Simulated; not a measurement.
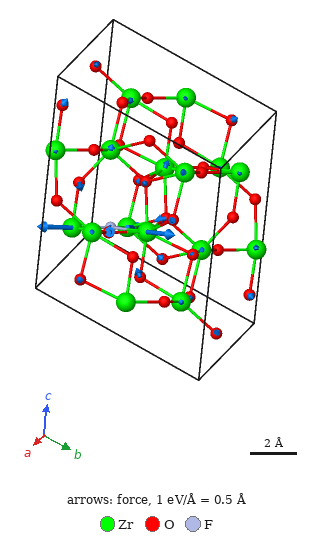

Starting geometry of a defect cell of composition Zr16O31F (cell charge +1) with the computed forces as blue arrows. The picture is a ball-and-stick view of the cell of the calculation, seen slightly off an axis.

All numbers below come from DFT, PBE, plane-wave PAW, default files, scalar-relativistic.

Input
```yaml
crystal:
  lattice:
    - [-5.9964618041, 5.2023, 5.2551587544]
    - [4.3009381959, -5.2023, 5.2551587544]
    - [5.9964618041, 5.2023, -5.2551587544]
  atoms:
    - { symbol: Zr, position: [0.12435, 0.2426, 0.15795] }
    - { symbol: Zr, position: [0.62435, 0.7426, 0.15795] }
    - { symbol: Zr, position: [0.62435, 0.2426, 0.65795] }
    - { symbol: Zr, position: [0.12435, 0.7426, 0.65795] }
    - { symbol: Zr, position: [0.41535, 0.5074, 0.63175] }
    - { symbol: Zr, position: [0.91535, 0.0074, 0.63175] }
    - { symbol: Zr, position: [0.91535, 0.5074, 0.13175] }
    - { symbol: Zr, position: [0.41535, 0.0074, 0.13175] }
    - { symbol: Zr, position: [0.87565, 0.7574, 0.84205] }
    - { symbol: Zr, position: [0.37565, 0.2574, 0.84205] }
    - { symbol: Zr, position: [0.37565, 0.7574, 0.34205] }
    - { symbol: Zr, position: [0.87565, 0.2574, 0.34205] }
    - { symbol: Zr, position: [0.58465, 0.4926, 0.36825] }
    - { symbol: Zr, position: [0.08465, 0.9926, 0.36825] }
    - { symbol: Zr, position: [0.08465, 0.4926, 0.86825] }
    - { symbol: Zr, position: [0.58465, 0.9926, 0.86825] }
    - { symbol: O, position: [0.61755, 0.4641, 0.60245] }
    - { symbol: O, position: [0.11755, 0.9641, 0.60245] }
    - { symbol: O, position: [0.11755, 0.4641, 0.10245] }
    - { symbol: O, position: [0.61755, 0.9641, 0.10245] }
    - { symbol: O, position: [0.13835, 0.2859, 0.40345] }
    - { symbol: O, position: [0.63835, 0.7859, 0.40345] }
    - { symbol: O, position: [0.63835, 0.2859, 0.90345] }
    - { symbol: O, position: [0.13835, 0.7859, 0.90345] }
    - { symbol: O, position: [0.38245, 0.5359, 0.39755] }
    - { symbol: O, position: [0.88245, 0.0359, 0.39755] }
    - { symbol: O, position: [0.88245, 0.5359, 0.89755] }
    - { symbol: O, position: [0.38245, 0.0359, 0.89755] }
    - { symbol: O, position: [0.86165, 0.7141, 0.59655] }
    - { symbol: O, position: [0.36165, 0.2141, 0.59655] }
    - { symbol: O, position: [0.36165, 0.7141, 0.09655] }
    - { symbol: O, position: [0.86165, 0.2141, 0.09655] }
    - { symbol: F, position: [0.3389, 0.20785, 0.20045] }
    - { symbol: O, position: [0.8389, 0.70785, 0.20045] }
    - { symbol: O, position: [0.8389, 0.20785, 0.70045] }
    - { symbol: O, position: [0.3389, 0.70785, 0.70045] }
    - { symbol: O, position: [0.4926, 0.54215, 0.88105] }
    - { symbol: O, position: [0.9926, 0.04215, 0.88105] }
    - { symbol: O, position: [0.9926, 0.54215, 0.38105] }
    - { symbol: O, position: [0.4926, 0.04215, 0.38105] }
    - { symbol: O, position: [0.6611, 0.79215, 0.79955] }
    - { symbol: O, position: [0.1611, 0.29215, 0.79955] }
    - { symbol: O, position: [0.1611, 0.79215, 0.29955] }
    - { symbol: O, position: [0.6611, 0.29215, 0.29955] }
    - { symbol: O, position: [0.5074, 0.45785, 0.11895] }
    - { symbol: O, position: [0.0074, 0.95785, 0.11895] }
    - { symbol: O, position: [0.0074, 0.45785, 0.61895] }
    - { symbol: O, position: [0.5074, 0.95785, 0.61895] }
total_charge: 1
kpoints:
  mp_grid: { grid: [3, 3, 3] }
scf:
  occupations: { method: fermi_dirac, width: 0.01 }
hamiltonian:
  xc: pbe
  pseudopotentials: { kind: paw }
output:
  forces: true
  stress: true
  populations: true
  efg:
    quadrupole_moments_barn: { Zr: -0.176, O: -0.02558 }
    contact_densities: true
  write_density: true
  write_potential: true
  elf: true
  volumetric_format: npy
relax:
  f_tol: 0.03
  max_steps: 40
```

Command:
```bash
dft run input.yaml --threads 4 --pin off --max-ram 8192MiB --backend cpu --events-out ev --progress --plain --runs-dir out
```

Is this structure relaxed? If not, where do the atoms go?

Answer. It isn't relaxed: the largest force vector, on Zr8, is 3.75 eV/Å. The final displacements follow the starting forces only in part (cosine between the two patterns 0.73). The energy falls by 0.801 eV per cell of the calculation in 4 geometry steps. The largest force component goes from 3.1 to 0.025 eV/Å. The atom that moves furthest is Zr8 (0.14 Å along [1 −3 −1]). By element the largest moves are Zr 0.14 Å, O 0.10 Å, F 0.08 Å. The cell doesn't change. Near-neighbour distances that change, for instance: Zr8–Zr13 3.346 → 3.530 Å, Zr1–Zr13 3.446 → 3.617 Å, Zr13–F33 2.158 → 2.312 Å, Zr1–F33 2.054 → 2.186 Å. Among the angles between lasting bonds that change: Zr1–O25–Zr13 101.8° → 111.1°, Zr8–O44–Zr13 104.8° → 112.8°, Zr12–O44–Zr13 145.2° → 140.7°.

Limits of the set-up: the cell is charged, on a uniform background, and energies carry no finite-size correction.

Timing: a run of the calculation behind this (48 atoms in its input) took 8.8 min on 4 threads of AMD EPYC 7R43 (Zen 3), with a peak memory of 4 GiB. The host was shared with other jobs. The program was a development build.
